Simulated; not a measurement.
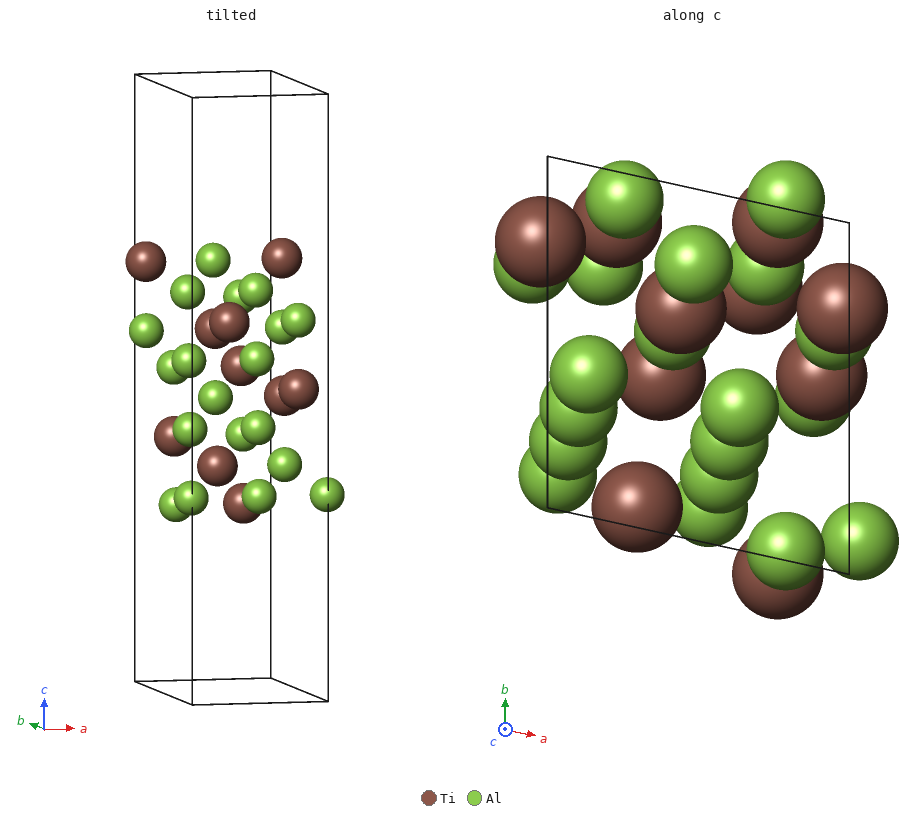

Spheres-only representation of a periodic structure, projected slightly off an axis and along the c axis. Atoms at the boundary of the simulation cell (the box) are drawn once for each face, edge or corner they touch. Cell: a = 5.615 Å, b = 6.385 Å, c = 25.087 Å, α = 90.00°, β = 90.00°, γ = 102.46°.

- The formula is TiAl$_{2}$.
- In the cell are 8 Ti, 16 Al, which makes 8 formula units.

The structure was taken from a structure based on an entry of the Crystallography Open Database, from which, or from its relaxed cell, a slab was cut. Earlier steps of the study, as a rule a relaxation of our own, may have changed the cell and positions, so they can lie some per cent off the listed ones. A calculation with the program used it as input.

At this level of theory the run's own cell isn't at rest (forces up to 1.1 eV/Å), so its distances can differ from those at equilibrium, the more so the softer the solid.

The PBE single point behind this (24 atoms in its input) needed 3.4 min on 2 threads of Arm Neoverse V2, with a peak memory of 2.1 GiB. The host was shared with other jobs. The program was a development build.
